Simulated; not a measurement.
YCd$_{15}$Te$_{16}$ (cell with a defect)

```
CELL_PARAMETERS angstrom
6.62004 6.62004 -6.62004
-6.62004 -6.62004 -6.62004
-6.62004 6.62004 6.62004
ATOMIC_POSITIONS crystal
Y 0.25000 0.75000 0.00000
Cd 0.50507 0.49923 0.00000
Cd 0.75000 0.25000 0.00000
Cd 0.75000 0.75000 0.50000
Cd 0.99923 0.75000 0.25507
Cd 0.25000 0.49923 0.25507
Cd 0.50077 0.25584 0.25077
Cd 0.75584 0.00077 0.25077
Cd 0.99923 0.00507 0.00000
Cd 0.50507 0.75000 0.74923
Cd 0.74416 0.49493 0.74493
Cd 0.99493 0.49493 0.49416
Cd 0.25000 0.25000 0.50000
Cd 0.50077 0.00077 0.50584
Cd 0.99493 0.24416 0.74493
Cd 0.25000 0.00507 0.74923
Te 0.25000 0.49268 0.00000
Te 0.50055 0.24939 0.00000
Te 0.74939 0.00055 0.00000
Te 0.75061 0.50117 0.50061
Te 0.99945 0.49945 0.24883
Te 0.25000 0.24939 0.25055
Te 0.50732 0.00732 0.25732
Te 0.74939 0.75000 0.25055
Te 0.99268 0.75000 0.00000
Te 0.49883 0.49945 0.74945
Te 0.75061 0.25061 0.75117
Te 0.00117 0.25061 0.50061
Te 0.25000 0.00055 0.49939
Te 0.50055 0.75000 0.49939
Te 0.99945 0.99883 0.74945
Te 0.25000 0.75000 0.74268
```

The program warned that a starting moment wasn't kept; spin-polarised, but the moments vanished.

Method: DFT PBE, scalar-relativistic, plane waves, PAW.

Core electrons are frozen (PAW), and the valence fields are smoothed inside the atomic spheres.

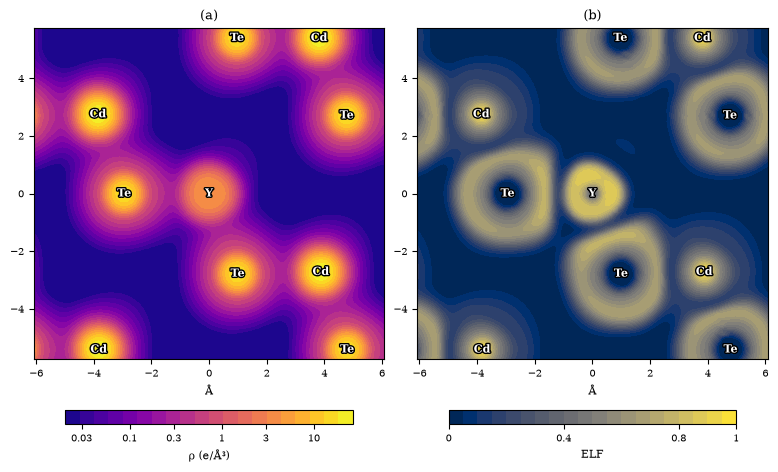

Figure 1. (a) valence pseudo-density; (b) electron localisation function on the (001) plane of the calculation cell.

Question: Read the bonding off the picture.

Answer:
- The plane passes through Y, Cd and Te nuclei.
- Cd–Te (2.85 Å): the density is about 0.33 e/Å³ at the midpoint; the ELF peaks at about 0.70 in the valence shell of Te, 1.2 Å from its nucleus, and drops to about 0.20 between the two atoms.
- Y–Te (2.95 Å): ρ is about 0.32 e/Å³ halfway; the ELF peaks at about 0.75 in the valence shell of Te, 1.3 Å from its nucleus, and is about 0.60 at the midpoint.
- Cd–Te (2.90 Å): the density is about 0.3 e/Å³ at the midpoint; the ELF peaks at about 0.65 in the valence shell of Te, 1.2 Å from its nucleus, and drops to about 0.15 between the two atoms.
- Between the atoms the lowest density in this plane is 0.006 e/Å³.
- The features right at Y and Cd lie inside the PAW spheres, where the map follows smoothed inner orbitals and isn't to be read closely.

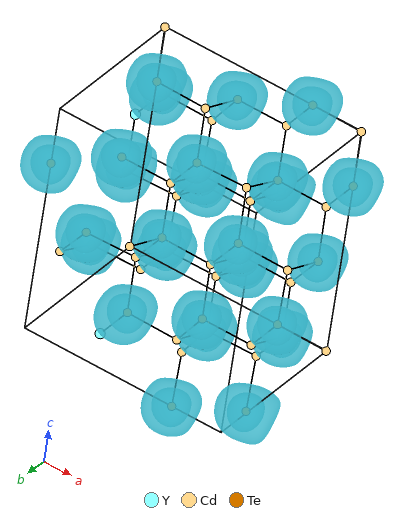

Figure 2. Isosurface of the electron localisation function at 0.55 (cyan), seen at an oblique angle. Core shells and regions of very low density are left out. Sticks mark near contacts.

Question: Where are the electrons localised?

Answer: At this value the surface marks out 16 regions wrapped around Te (the valence shell of each), counted in one cell of 32 atoms. Regions shared between cells count once.

Question: Metal or insulator at this level of theory?

Answer: It has no gap at the Fermi level in this calculation.

Time and hardware: the PBE relaxation behind this (32 atoms in its input) took 5.4 min (wall time) on 8 threads of Arm Neoverse V1, with a peak memory of 6.9 GiB. The command was `dft run input.yaml --threads 8 --pin off --max-ram 16384MiB --backend cpu --events-out ev --progress --plain --runs-dir out`. The host was shared, and the program was a development build.
